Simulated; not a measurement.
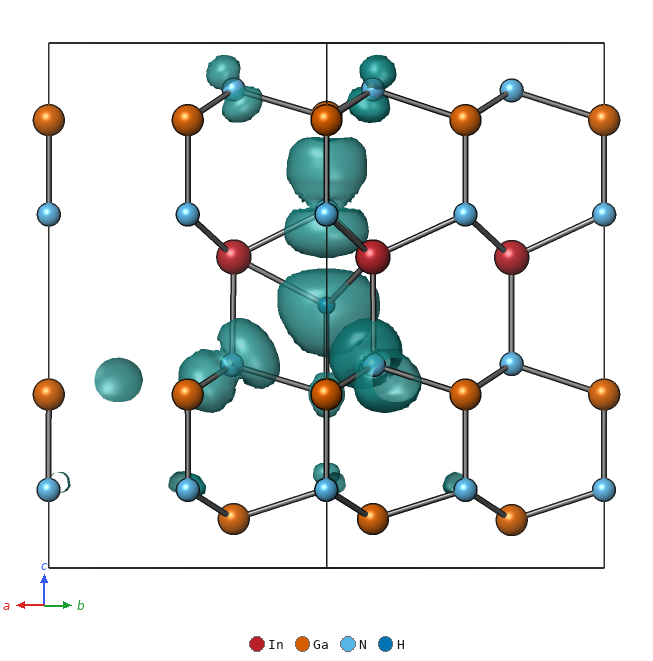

Interstitial H in InGa3N4 (32-site supercell, relaxed). Density of the Kohn–Sham states between −0.25 and +0.25 eV from the Fermi level, scaled to one electron: teal surface at 0.01 1/Å³, in the supercell (defect at the centre) seen along [110].

Host space group P3m1; k mesh 3×3×1, Gaussian smearing of 0.05 eV; spin-polarised. The host cell comes from a database of computed structures, not from a measurement. Periodic copies of the defect are only 6.6 Å apart, so its states may overlap. The defect started at one place with small seeded moments; other sites and spin states weren't tried.

The calculation used DFT PBE, scalar-relativistic, plane waves, PAW.

In a PAW calculation such maps are meaningful between the atoms, not at the nuclei.

### Is this a localised defect state, and where does it sit?

The state is localised: about 75 % of it stands above the even share that like atoms far from the site hold, and about 80 % lies on the nine atoms within 2.4 Å of the site, out of 33. The largest shares are on the H atom at the site (25 %), one N atom 2.0 Å from the site (15 %) and three N atoms 2.3 Å from the site (30 % together). Shares are sums over atomic cells sized by the Bader volumes. Projected on a minimal set of atomic orbitals, a measure other than the cells, its character is N 2p (60 %) and H 1s (25 %). The window holds 0.9 one-electron states a cell. The perfect supercell's gap on this k mesh is 0.6 eV (semilocal functionals narrow gaps, and a coarse mesh can miss the band edges).

Run times: 26 s (state densities), 2.8 s (perfect supercell) and 96 s (neutral defect), on 4 threads of Intel(R) Xeon(R) 6975P-C (Granite Rapids), on a shared host.
